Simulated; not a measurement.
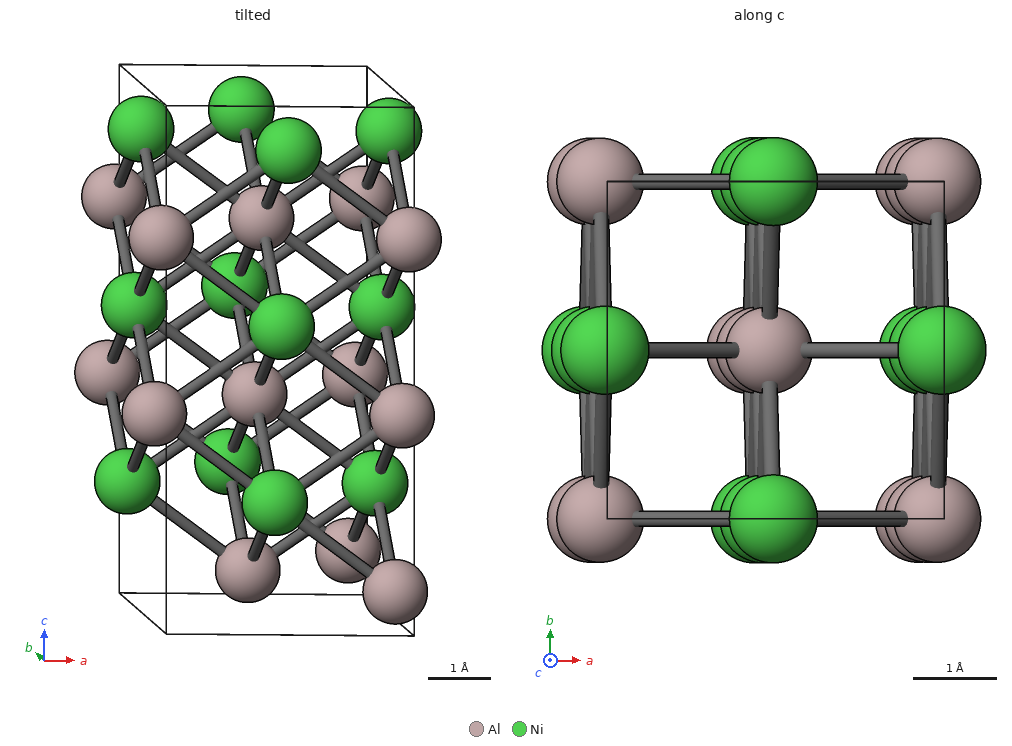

We look at a ball-and-stick model of the crystal slightly off an axis and along the c axis. Thin lines show the conventional unit cell, with boundary atoms drawn in all their periodic places.

AlNi, space group Cm (No. 8), a = 4.09 Å, b = 4.09 Å, c = 8.69 Å, α = 90.00°, β = 92.25°, γ = 90.00°.

Run with DFT PBE, scalar-relativistic, plane waves, PAW and these settings: E_cut = 420 eV, k-points about 0.11 Å⁻¹ apart, Gaussian smearing of 0.15 eV, no spin polarisation (a spin-restricted run, not always the ground state).

Question: Is the electronic structure metallic or gapped?

Answer: No gap: in this calculation bands cross the Fermi level.

Question: Give the pressure and its sign.

Answer: The computed pressure is 1.3 GPa (compressed: it would expand). The stress isn't hydrostatic: its largest component is 3.6 GPa in size.

Starting structure: a structure as deposited in the Crystallography Open Database. The cell was then strained or its atoms displaced on purpose. It went into a calculation with the program.

At this level of theory the run's own cell isn't at rest (forces up to 1.3 eV/Å), so its distances can differ from those at equilibrium, the more so the softer the solid.

Run time: a run of the PBE single point behind this (6 atoms in its input) took 68 s of wall time on 2 threads of Arm Neoverse V2, with a peak memory of 1.5 GiB. Command: `dft run input.yaml --threads 2 --pin off --max-ram 5120MiB --backend cpu --events-out ev --progress --plain --runs-dir out`. The host was shared, and the program was a development build.
